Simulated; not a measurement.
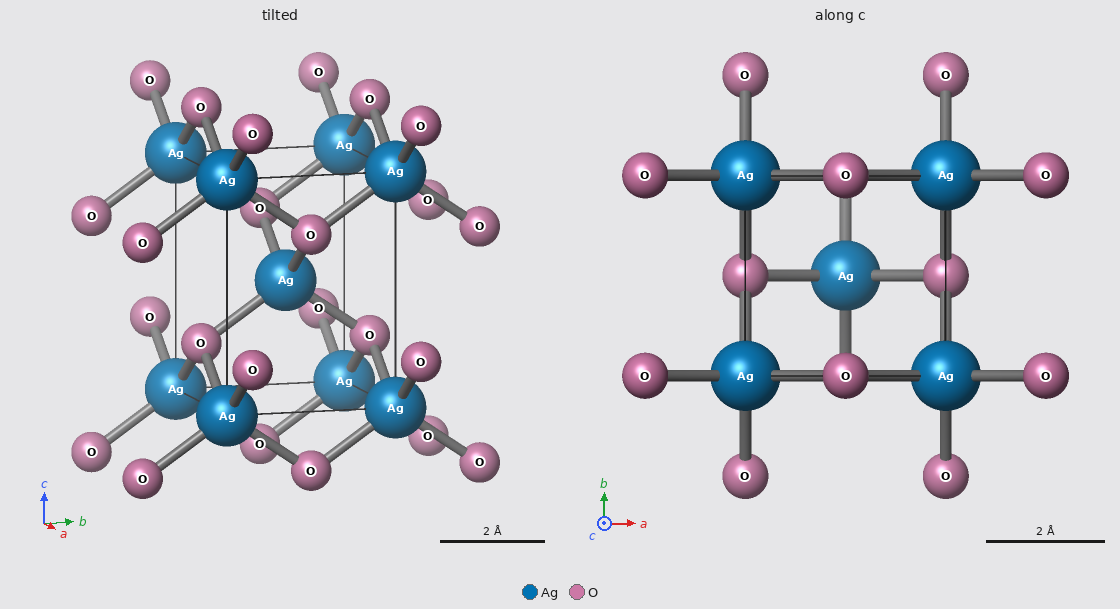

We look at a ball-and-stick model of the crystal slightly off an axis and along the c axis. The lines enclose the conventional unit cell; boundary atoms appear with their images. A few atoms beyond the faces are included. Cell: a = 3.405 Å, b = 3.405 Å, c = 4.623 Å, α = 90.00°, β = 90.00°, γ = 90.00°.

Explain the picture.

The stoichiometry is AgO. Space group I-4m2 (No. 119), lattice body-centred tetragonal. Cell content 2 Ag, 2 O; Z = 2. Ag is coordinated by four O in a tetrahedral arrangement at about 2.1 Å. O is surrounded by four Ag in a tetrahedral arrangement at about 2.1 Å. The bonds build a three-dimensional framework.

The model was built from a structure as deposited in the Crystallography Open Database. The cell was then strained or its atoms displaced on purpose. It was run through an electronic-structure code as a DFT input.

At this level of theory the run's own cell isn't at rest (compressed, at 18 GPa), so its distances can differ from those at equilibrium, the more so the softer the solid.

Timing: the PBEsol single point behind this (2 atoms in its input) took 25 s (wall time) on one thread of Arm Neoverse V1, with a peak memory of 0.48 GiB. The host was shared with other jobs. The program was a development build.
